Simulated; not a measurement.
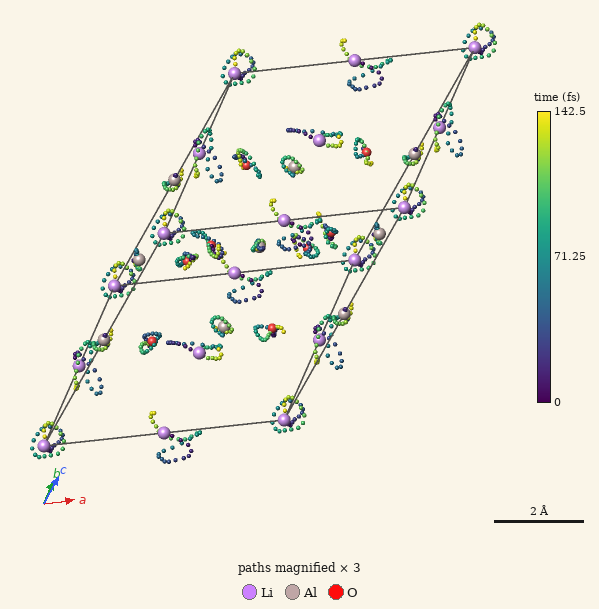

First-principles dynamics of a 16-atom cell of LiAlO₂ (set up in R-3m), 142 fs long. Dots mark each atom's position at evenly spaced times, coloured by time; spheres stand at the starting positions. The excursions are magnified 3 times. Seen from a free direction in the reduced simulation cell.

These are results of DFT PBEsol, scalar-relativistic, plane waves, PAW, not measurements. Settings: plane-wave cutoff 420 eV; k-point mesh 2 × 2 × 2; Fermi-Dirac smearing 0.0388 eV; volume 1.01 times that of the reference cell; Langevin thermostat (NVT); set temperature 450 K; time step 1.5 fs; friction 0.02 per fs.

The input:
```yaml
crystal:
  lattice:
    - [2.8025116932, 4.8540926415, 0.0]
    - [-2.8025116932, 4.8540926415, 0.0]
    - [0.0, 3.236061761, 4.7213034765]
  atoms:
    - { symbol: Li, position: [0.0, 0.0, 0.0] }
    - { symbol: Li, position: [0.0, 0.5, 0.0] }
    - { symbol: Li, position: [0.5, 0.0, 0.0] }
    - { symbol: Li, position: [0.5, 0.5, 0.0] }
    - { symbol: Al, position: [0.5, 0.5, 0.5] }
    - { symbol: Al, position: [0.5, 0.0, 0.5] }
    - { symbol: Al, position: [0.0, 0.5, 0.5] }
    - { symbol: Al, position: [0.0, 0.0, 0.5] }
    - { symbol: O, position: [0.76139328, 0.76139328, 0.71582016] }
    - { symbol: O, position: [0.76139328, 0.26139328, 0.71582016] }
    - { symbol: O, position: [0.26139328, 0.76139328, 0.71582016] }
    - { symbol: O, position: [0.26139328, 0.26139328, 0.71582016] }
    - { symbol: O, position: [0.23860672, 0.23860672, 0.28417984] }
    - { symbol: O, position: [0.23860672, 0.73860672, 0.28417984] }
    - { symbol: O, position: [0.73860672, 0.23860672, 0.28417984] }
    - { symbol: O, position: [0.73860672, 0.73860672, 0.28417984] }
basis:
  ecutwfc: 420
kpoints:
  mp_grid: { grid: [2, 2, 2], shift: [0.5, 0.5, 0.5] }
hamiltonian:
  xc: pbesol
scf:
  occupations: { method: fermi_dirac, width: 0.0388 }
  lower_state_search: "off"
  convergence: { dr2_threshold: 1.0e-07 }
output:
  forces: true
  stress: true
md:
  timestep: 1.5
  n_steps: 95
  ensemble: nvt_langevin
  temperature: 450.0
  initial_velocities: maxwell_boltzmann
  seed: 70750
  friction: 0.02
```

Run as
```bash
dft run input.yaml --threads 4 --pin off --max-ram 5120MiB --backend cpu --events-out ev --progress --plain --runs-dir out
```

What do the traces tell about the motion?

Root-mean-square distances from the starting positions over the second half, with the common drift of all atoms taken out: Li 0.17 Å, O 0.11 Å, Al 0.07 Å. That is small against the typical shortest distance between atoms in the first frame, about 1.9 Å: the atoms vibrate about their sites and the arrangement holds. Over the second half the temperature averages 438 K (spread ±47 K). The potential energy in the second half lies on average 52.1 meV per atom above the first frame. The mean pressure there is 2.8 GPa.

Time and hardware: the PBEsol dynamics run behind this (16 atoms in its input) took 77 s of wall time on 4 threads (processor not recorded). The program was a development build.
